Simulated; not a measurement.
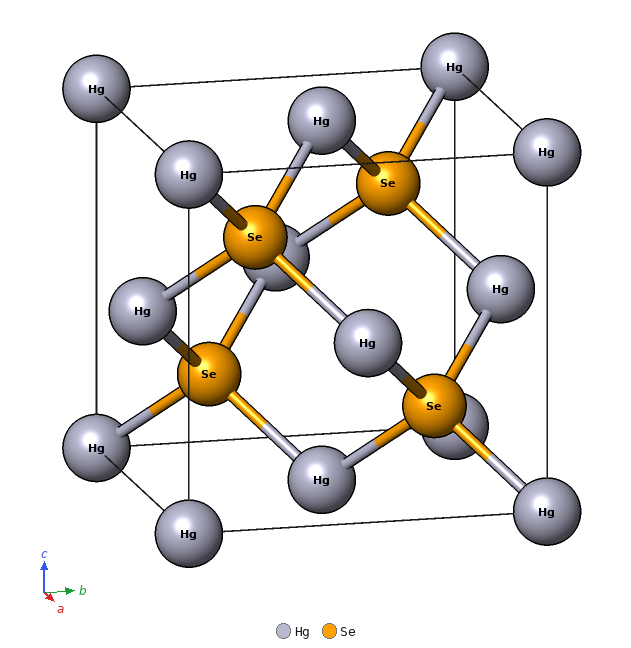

The figure gives a ball-and-stick picture of the atoms, viewed slightly off an axis. The conventional unit cell is drawn as a box.

The box has a = 6.07 Å, b = 6.07 Å, c = 6.07 Å, α = 90.00°, β = 90.00°, γ = 90.00°.

Bonding distances used: Hg–Se up to 3.28 Å (cut-off distances).

Determine the stoichiometry.

HgSe. The cell holds 4 Hg, 4 Se, counting shared atoms by their share.

Name the space group.

F-43m (No. 216), with Hg on 4a and Se on 4c.

Name the structure type.

Zinc blende (sphalerite type).

What are the neighbours of Se?

Four Hg in a tetrahedral arrangement at about 2.6 Å.

Its origin is a structure as deposited in the Crystallography Open Database. Earlier steps of the study may have refined or changed the cell and positions. It was run through an electronic-structure code as a DFT input.

At this level of theory the cell isn't at rest (compressed, at 5 GPa), so its distances can differ from those at equilibrium, the more so the softer the solid.

Cost: the PBE single point behind this (2 atoms in its input) took 1.8 s of wall time on one thread of Arm Neoverse V1, with a peak memory of 0.31 GiB. The host was shared, and the program was a development build.
